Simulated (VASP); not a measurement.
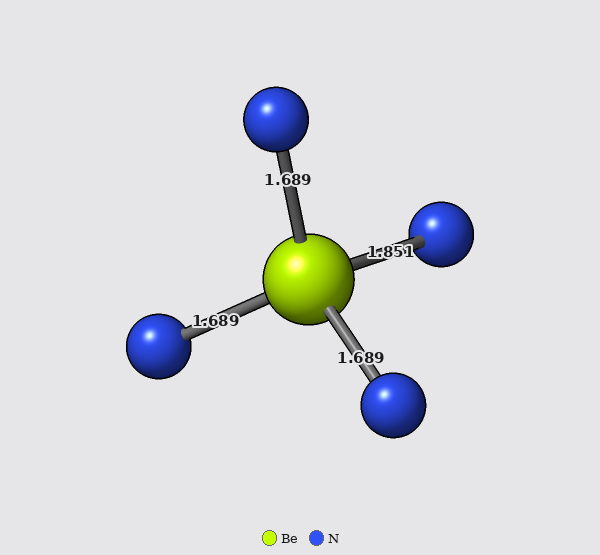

The surroundings of site Be1 (at 0.333, 0.667, 0.350) in Be3N2 in space group P-3m1, with bond lengths in Å.

Source of the atomic positions: a cell listed in the Materials Project, as set up for an electronic-structure calculation.

```xyz
5
Lattice="2.8178 0.0000 0.0000 -1.4089 2.4403 0.0000 0.0000 0.0000 4.6670" Properties=species:S:1:pos:R:3 pbc="T T T"
N     1.4089    0.8134    1.1805
N     0.0000    1.6268    3.4865
Be    0.0000    1.6268    1.6352
Be    1.4089    0.8134    3.0319
Be    0.0000    0.0000    0.0000
```

Bond valence s = exp((R0 − d)/b), R0 fitted to published crystal structures with b = 0.37 Å; R0 in Å: Be2+–N 1.495.

Q: Calculate the bond-valence sum of Be1 from the bonds drawn.

A: 3 × 0.592 + 1 × 0.382 = 2.16 v.u., against a formal valence of 2: overbonded (bonds short for this ion) by 0.16.

Q: And over the whole structure?

A:
```
site              x, y, z  formal valence  bond-valence sum  difference
  N1  0.667, 0.333, 0.253              −3              3.03        0.03
 Be1  0.333, 0.667, 0.350              +2              2.26        0.26
 Be2  0.000, 0.000, 0.000              +2              1.54       -0.46
```

These sums include all anions within 5 Å. The global instability index (root mean square of the differences over all atoms) is 0.26 v.u.: above 0.2, which by the usual rule of thumb marks a strained structure. The cell was not relaxed for this table, and a volume that is off by a few per cent shifts all sums together.

The PBE single point behind this (5 atoms in its input) needed 21 s (wall time) on one MPI rank of Intel Xeon Platinum 8559C (Emerald Rapids). The command was `mpirun -np 1 vasp_std > vasp.out`. The host was shared, so the time is rough.
